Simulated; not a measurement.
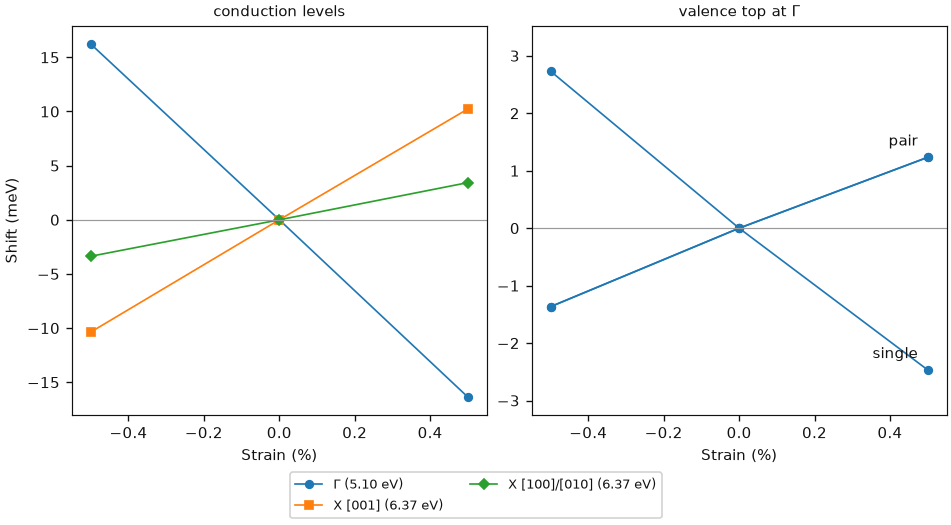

Shifts of the lowest conduction level at the points named, against the centre of the valence top at Γ (unstrained energies in the legend), and the splitting of that top about its centre. Directions are on the cubic axes.

System: rocksalt KCl, space group Fm-3m (No. 225), 2 atoms in the primitive cell, in a cell relaxed beforehand; cubic a = 6.243 Å. Here the cell is stretched along z by ±0.5 %, with x and y held, and the atoms are carried along without relaxing. Computed with an electronic-structure code: PBEsol, built-in PAW set, no spin polarisation, no spin-orbit coupling, 8×8×8 k mesh, 420 eV cutoff, fixed occupations.

Q: How fast does each conduction level move?

A: For each 1 % of strain: −33 meV at Γ, +21 meV at X [001] and +7 meV at X [100]/[010].

Q: What shear deformation potential follows for the X levels?

A: For the X levels E[001] − E[100] = Ξu (εzz − εxx), and the splitting is +14 meV for 1 %, so Ξu = 1.4 eV.

Q: How does the valence top split?

A: The threefold valence top splits at 8 meV for each 1 % of strain; under tension the single level lies below the pair. With E(single) − E(pair) = 3b (εzz − εxx), b = −0.26 eV.

The PAW data sets were made with another functional. LDA, GGA and most meta-GGA functionals understate gaps. Spin-orbit coupling, left out here, splits this threefold top even without strain.

Time and hardware: 3 timed runs behind this (inputs of 2 atoms) took 1.9 to 3.1 s of wall time each, on one thread of Arm Neoverse V1. Launch command: `dft run input.yaml --threads 1 --pin off --max-ram 3072MiB --backend cpu --events-out ev --progress --plain --runs-dir out`. The hosts were shared with other jobs. The program was a development build.
